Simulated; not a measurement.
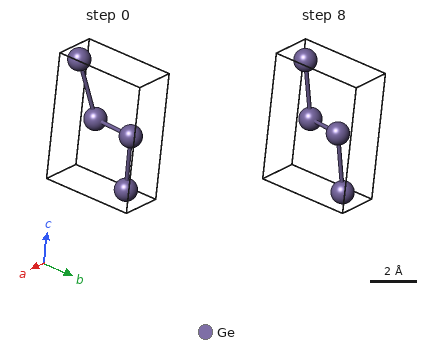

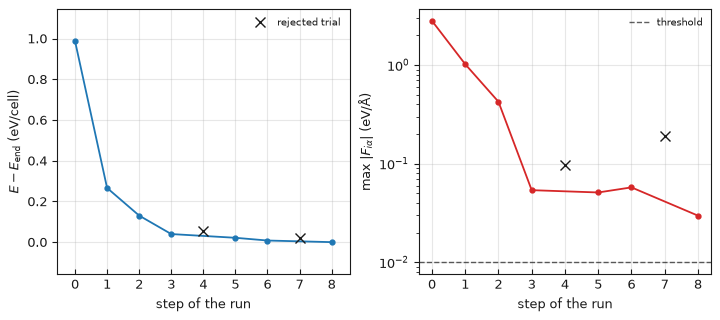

First and last geometry of a relaxation of solid Ge (set up in P1), with the history of the run. The picture is a ball-and-stick view of the cell of the calculation, reduced to other axes, seen slightly off an axis. Lengths and directions refer to the drawn axes.

Case: all atoms moved at random, sigma 0.25 Å for each component; relaxed back.

The calculation used DFT PBEsol, scalar-relativistic, plane waves, PAW. Settings: plane-wave cutoff 420 eV; k-point mesh 10 × 10 × 10; occupations gaussian; smearing width 0.15 eV; no spin polarisation; cell and atoms relaxed; force threshold 0.01 eV/Å; at most 80 steps.

Did the run converge, and what did it change?

Answer. The run was cut off at its time limit before it had confirmed the relaxation, so the last structure need not be the relaxed one. The atom that moves furthest relative to the cell is a Ge atom (0.48 Å roughly along [−1 1 0]). The drawn cell changes as follows: a 3.867 → 3.864 Å (−0.1 %), b 3.867 → 3.866 Å (0.0 %), c 5.585 → 5.584 Å (0.0 %), α 108.4° → 108.2°, β 108.4° → 108.8°, γ 95.0° → 94.7°; the volume changes by −0.1 %. Some distances before and after: Ge–Ge 3.197 → 2.602 Å, Ge–Ge 2.547 → 3.090 Å, Ge–Ge 3.562 → 3.051 Å, Ge–Ge 2.490 → 2.957 Å. Bond angles that change, for instance: Ge–Ge–Ge 138.5° → 111.0°, Ge–Ge–Ge 140.3° → 117.2°, Ge–Ge–Ge 81.7° → 62.7°. Within 0.06 Å the space group is P1 at the start and C2/m at the end; at a tighter tolerance small leftover displacements or strains of the cell lower it. The energy falls by 0.988 eV per cell of the calculation in 6 accepted moves (8 points after the start). The largest force component goes from 2.8 to 0.03 eV/Å. The pressure goes from 9.41 to 0.07 GPa. The line search rejected the trial steps at points 4, 7 of the run, counted from 0.

```
step  E − E(0), meV/atom  largest force component, eV/Å  pressure, GPa  volume, Å³/atom      note
   0                0.00                         2.8113           9.41           18.382          
   1             -180.51                         1.0215           2.80           18.615          
   2             -214.46                         0.4248           1.69           18.507          
   3             -237.12                         0.0539          -0.69           18.683          
   4             -233.70                         0.0977           0.36           18.326  rejected
   5             -241.72                         0.0510          -0.17           18.463          
   6             -245.07                         0.0575          -0.05           18.382          
   7             -241.92                         0.1918           0.68           18.305  rejected
   8             -247.06                         0.0297           0.07           18.362
```

Run time: the PBEsol cell relaxation behind this (4 atoms in its input) was stopped at its time limit after 13 min of wall time on 2 threads of Intel Xeon Platinum 8259CL (Skylake/Cascade Lake), with a peak memory of 1.2 GiB. Launch command: `dft run input.yaml --threads 2 --pin off --max-ram 5120MiB --backend cpu --events-out ev --progress --plain --runs-dir out`. The host was shared, and the program was a development build.
